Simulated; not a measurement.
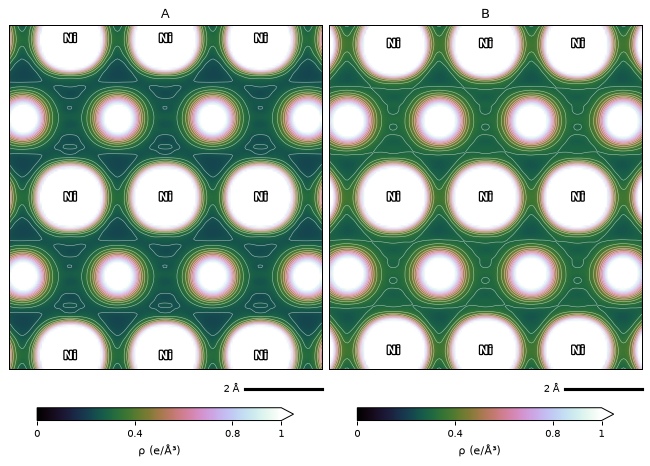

Ni. The valence charge density (pseudo) of two cells that differ in size, on the (100) plane of each (indices in the axes of the calculation cell), at one length scale and on one colour scale: A has 11.2 Å³ an atom and B 10.1.

Method: Kohn-Sham DFT of a periodic cell, HSE06, built-in PAW.

In a PAW calculation such maps are meaningful between the atoms, not at the nuclei.

> What does the compression do to the bonding and the properties?

From the larger cell to the smaller, the shortest Ni–Ni contact goes from 2.50 to 2.41 Å, and the density at its midpoint from 0.32 to 0.37 e/Å³; the pressure goes from 6 to 21 GPa.

Cost: of two timed runs behind this (HSE06 single point), the shorter took 36 s of wall time and the longer 50 s, on one NVIDIA H100 GPU, with 2 threads of AMD EPYC 7R13 (Zen 3). Shared hosts; development build.
